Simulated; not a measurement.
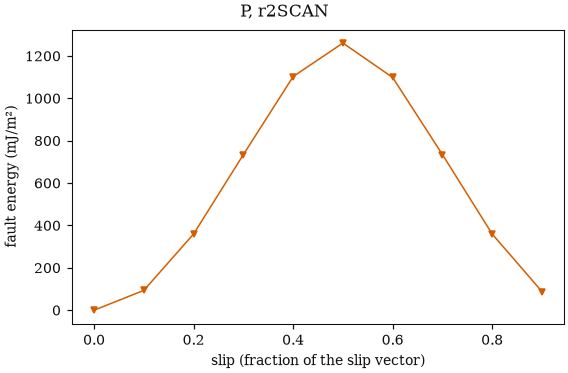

Plotted: fault energy against slip for P, space group P4/mmm (No. 123).

Structure:
```xyz
4
Lattice="-2.4493 0.0000 -0.0054 0.0000 -2.4495 0.0000 -0.0196 0.0000 9.6478" Properties=species:S:1:pos:R:3 pbc="T T T"
P    -2.4664    0.0000    8.4383
P    -2.4566    0.0000    3.6144
P    -0.0024    0.0000    1.2041
P    -0.0123    0.0000    6.0280
```

Calculation: rigid slide of a crystal across a plane by tilting cell vector c, one fault a cell, unrelaxed, by plane-wave density functional theory with PAW datasets, free energies less that of the undisturbed cell; scalar-relativistic. Level: r2SCAN, no spin polarisation.

- wave cutoff: 500 eV
- k mesh: 24×24×6
- occupations: Gaussian
- smearing width: 0.15 eV
- k shift: (0, 0, 0) (mesh steps)
- start: relaxed
- height of the cut: 0 (fraction of cell vector c)
- slip vector: (1, 0) (multiples of cell vectors a and b)

From this curve and the settings, what does the calculation give for the shear traction at the same points?

The shear traction goes from −0.01 GPa at slip 0.0 to −7.85 GPa at 0.9, not monotonically, with a high of 16.18 GPa at 0.3 and a low of −16.04 GPa at 0.7.

```csv
slip (fraction of the slip vector),shear traction (GPa)
0.0,-0.01
0.1,7.58
0.2,13.68
0.3,16.18
0.4,12.08
0.5,-0.14
0.6,-12.06
0.7,-16.04
0.8,-13.83
0.9,-7.85
```

Run times: 10 of the runs behind this (r2SCAN single point; inputs of 4 atoms) took 15 to 18 s of wall time each (median 17 s), on 2 threads of AMD EPYC 9R45 (Zen 5). Launch command: `dft run input.yaml --threads 2 --pin off --max-ram 5120MiB --backend cpu --events-out ev --progress --plain --runs-dir out`. The hosts were shared, so the times are rough. The program was a development build.
